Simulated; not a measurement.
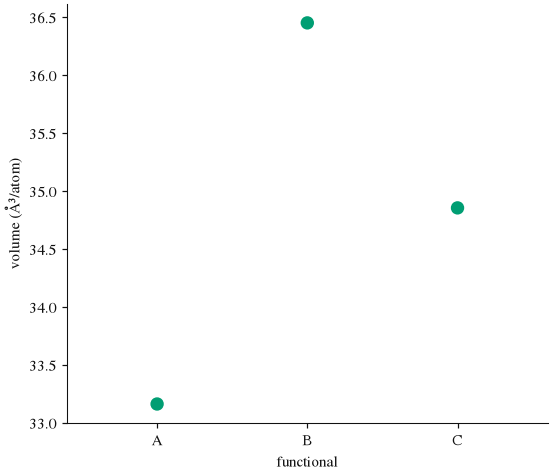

The picture above shows the volume by functional for BaSn₂, space group P-3m1 (No. 164). The labels are replaced by letters. In alphabetical order the cases are: LDA; PBE; PBE+D3(BJ).

The cell holds 3 atoms.

How it was computed, with an electronic-structure code: volume and cell lengths of one structure relaxed by several density functionals; plane waves with PAW datasets, Γ-centred k mesh. All runs: no spin polarisation.

- occupations: Gaussian
- smearing width: 0.01 eV

The space group named is that of the starting cell.

Which letter stands for which functional?

A: LDA (33.2 Å³/atom); B: PBE (36.5 Å³/atom); C: PBE+D3(BJ) (34.9 Å³/atom).

Note: a crossing between the sampled k points may be missed; narrow smearing for a metal; odd k mesh can miss points on the zone edge.

Wall-clock times with 3 atoms in the input, where recorded: PBE cell relaxation, 34 s; PBE+D3(BJ) cell relaxation, 49 s; LDA cell relaxation, 50 s. They ran on one thread (processor not recorded). Each time covers all that its run computed. The program was a development build.
